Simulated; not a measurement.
A series of calculations on KZnAs

Part 1: Relaxation

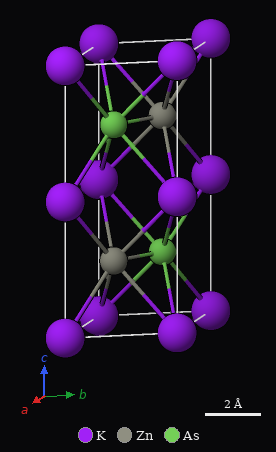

This is the input geometry for a relaxation of solid KZnAs (set up in P6_3/mmc). The picture is a ball-and-stick view of the cell of the calculation, seen slightly off an axis.

Level of theory: DFT PBEsol, scalar-relativistic, plane waves, PAW.

The input:
```yaml
crystal:
  lattice:
    - [4.2300011007, 0.0, 0.0]
    - [-2.1150005504, 3.6632884113, 0.0]
    - [0.0, 0.0, 10.234]
  atoms:
    - { symbol: K, position: [0.0, 0.0, 0.0] }
    - { symbol: K, position: [0.0, 0.0, 0.5] }
    - { symbol: Zn, position: [0.3333333333, 0.6666666667, 0.75] }
    - { symbol: Zn, position: [0.6666666667, 0.3333333333, 0.25] }
    - { symbol: As, position: [0.3333333333, 0.6666666667, 0.25] }
    - { symbol: As, position: [0.6666666667, 0.3333333333, 0.75] }
basis:
  ecutwfc: 420
kpoints:
  mp_grid: { grid: [12, 12, 4] }
hamiltonian:
  xc: pbesol
scf:
  occupations: { method: gaussian, width: 0.01 }
output:
  forces: true
  stress: true
  eigenvalues: true
relax:
  adjacent_minimum: "off"
  f_tol: 0.005
  max_steps: 80
  cell: { stress_tol: 0.05 }
```

Question: Where does the relaxation end?

Answer: Over 2 accepted moves (3 points after the start) the energy falls by 2.1 meV per atom. All forces vanish by symmetry, so only the cell relaxes. The pressure goes from −0.96 to 0.01 GPa. The SCF was repeated once at an unchanged geometry on a basis and grid sized afresh for the cell, which shifted the energy by 0.1 meV per atom at most. The atoms keep their places relative to the cell (all moves are under 0.005 Å). Cell: a = b 4.230 → 4.191 Å (−0.9 %), c 10.234 → 10.176 Å (−0.6 %). Volume −2.4 %. Among the contacts that change: K1–As5 3.537 → 3.511 Å, K1–Zn3 3.537 → 3.511 Å, Zn3–As6 2.442 → 2.420 Å. The space group stays P6_3/mmc (No. 194).

The end point in the same view:

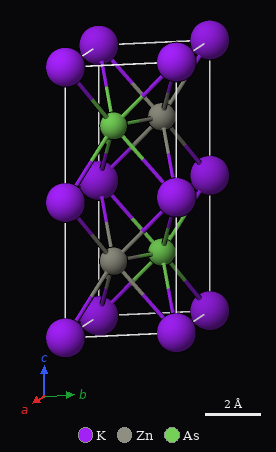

Part 2: Relaxation

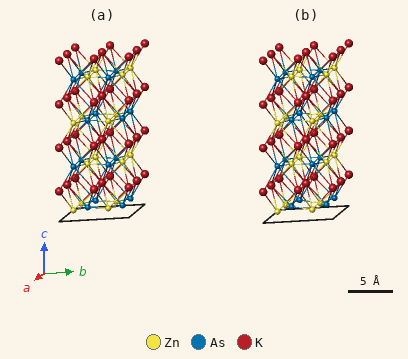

The structure of a slab of composition KZnAs (cut from the P6_3/mmc phase) before (left) and after (right) a relaxation, at one scale.

A ball-and-stick model of the 2 × 2 repeat of the cell, outlined in the plane, without the vacuum, seen slightly off an axis.

Case: (0 0 1) slab, atoms relaxed. The slab is the (0 0 1) face of KZnAs.

Level of theory: DFT PBEsol, scalar-relativistic, plane waves, PAW. (plane-wave cutoff 420 eV; k-point mesh 9 × 9 × 1; occupations gaussian; smearing width 0.05 eV; no spin polarisation; dipole correction; atoms relaxed in a fixed cell; force threshold 0.02 eV/Å; at most 60 steps)

**Describe what moved and what it gained.**

A Zn atom moves most relative to the layer's centre: 0.17 Å along the normal (−c). Largest moves by element: Zn 0.17 Å, As 0.08 Å, K 0.07 Å. The cell stays as it was. Among the contacts that change: As–K 3.511 → 3.405 Å, As–K 3.511 → 3.609 Å, K–Zn 3.511 → 3.582 Å, As–K 3.511 → 3.447 Å. Among the angles between lasting bonds that change: Zn–As–K 133.6° → 141.1°, As–Zn–K 133.6° → 126.7°, As–Zn–K 69.8° → 65.8°. The energy falls by 49.2 meV per cell of the calculation in 3 geometry steps. Largest force component: 0.26 eV/Å at the start, 0.0067 eV/Å at the end.

Part 3: A change

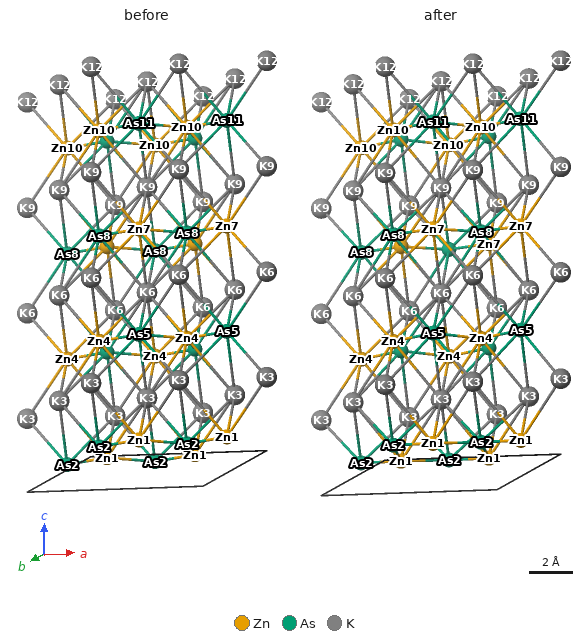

Left: a (0 0 1) slab of KZnAs as cut from the relaxed bulk. Right: the same structure after one change, at the same scale. A ball-and-stick model of the 2 × 2 repeat of the cell, outlined in the plane, without the vacuum, seen from a free direction.

Theory: DFT PBEsol, scalar-relativistic, plane waves, PAW. Settings: plane-wave cutoff 420 eV; occupations gaussian; no spin polarisation. The k-mesh is chosen for each cell (12×12×4, 9×9×1). Smearing widths differ between the runs.

The atoms of the slab are relaxed at the bulk's in-plane cell.

Q: And its effect?

A: The surface energy (mean of the two faces) falls from 0.80 to 0.77 J/m². The top spacing, between the K and ZnAs planes, goes from 2.54 to 2.50 Å (−1.8 %), the bottom one (ZnAs to K) from 2.54 to 2.52 Å (−1.0 %). The cell stays as it was. The largest move relative to the layer's centre is that of Zn1, 0.17 Å along the normal (−c). Largest moves by element: Zn 0.17 Å, As 0.08 Å, K 0.07 Å. Near-neighbour distances before and after: As–K 3.511 → 3.405 to 3.609 Å, K–Zn 3.511 → 3.483 to 3.582 Å, As–Zn 2.420 → 2.420 to 2.432 Å.

Wall time of the runs, where recorded: PBEsol single point (2 runs, 6 to 12 atoms), 50 to 99 s each; PBEsol cell relaxation (6 atoms), 2 min; PBEsol relaxation (12 atoms), 6.3 min. They ran on one thread (processor not recorded). This isn't a like-for-like benchmark. The program was a development build.
